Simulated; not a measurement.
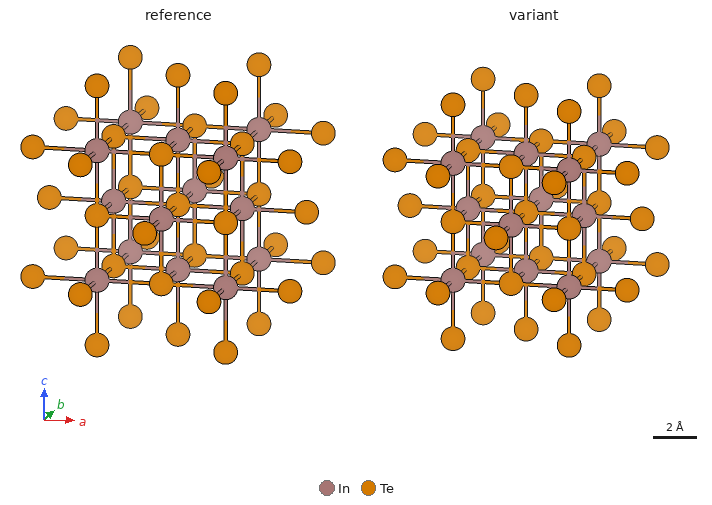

Left: solid InTe (set up in Fm-3m). Right: the same structure after one change, at the same scale. Style: ball-and-stick. Shown: the conventional cell (4 times the calculation's cell), slightly off an axis. Lengths and directions refer to the drawn axes.

The calculation used DFT r2SCAN, scalar-relativistic, plane waves, PAW. (plane-wave cutoff 500 eV; k-point mesh 12 × 12 × 12; occupations gaussian; smearing width 0.1 eV; no spin polarisation)

The crystal is put under a hydrostatic pressure of 30 GPa. Cell and atoms are relaxed at that pressure.

Q: And its effect?

A: Energy change: +555 meV per atom. The pressure goes from 0.0 to 30.0 GPa. Both are metals. The drawn cell changes as follows: a = b = c 6.229 → 5.621 Å (−9.8 %); the volume changes by −26.5 %. The atoms keep their places relative to the cell (all moves are under 0.005 Å). Near-neighbour distances before and after: In–Te 3.114 → 2.811 Å. The space group stays Fm-3m (No. 225).

Cost: of two of the runs behind this (inputs of 2 atoms), the shorter took 44 s of wall time and the longer 48 s, on one thread (processor not recorded). Among them: r2SCAN cell relaxation, 48 s. The program was a development build.
